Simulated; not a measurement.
Crystal: Te2W, the geometry relaxed at fixed volume with the program, DFT PBE+D3(BJ), scalar-relativistic, plane waves, PAW.

Space group P6_3/mmc (No. 194). a = 3.373 Å, b = 3.373 Å, c = 13.024 Å, α = 90.00°, β = 90.00°, γ = 120.00°
```csv
atom,site,symmetry,x,y,z
Te,4f,3m.,0.3333,0.6667,0.8917
W,2c,-6m2,0.3333,0.6667,0.2500
```

> What does its first Brillouin zone look like, and which path through it is standard?

It has a primitive hexagonal lattice (hP; extended symbol hP2). The zone is a hexagonal prism in its combinatorial type: 8 faces (6 with 4 edges, 2 with 6 edges), 18 edges, 12 vertices. Path: Γ–M–K–Γ–A–L–H–A | L–M | H–K.

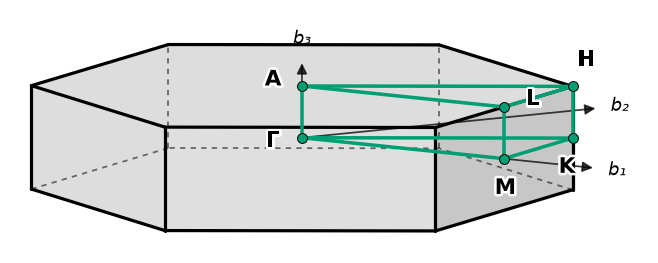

Labels and path follow the convention of Hinuma et al. (2017), as computed by seekpath; the arrows show the directions of the reciprocal primitive vectors b₁, b₂, b₃, in which coordinates are given; lengths include the factor 2π.

```csv
point,k₁,k₂,k₃,length of k (1/Å)
Γ,0,0,0,0.000
A,0,0,1/2,0.241
K,1/3,1/3,0,1.242
H,1/3,1/3,1/2,1.265
M,1/2,0,0,1.076
L,1/2,0,1/2,1.102
```

The PBE+D3(BJ) fixed-volume relaxation behind this (6 atoms in its input) took 67 s of wall time on one thread of Arm Neoverse V1. Command: `dft run input.yaml --threads 1 --pin off --max-ram 2560MiB --backend cpu --events-out ev --progress --plain --runs-dir out`. The host was shared, and the program was a development build.
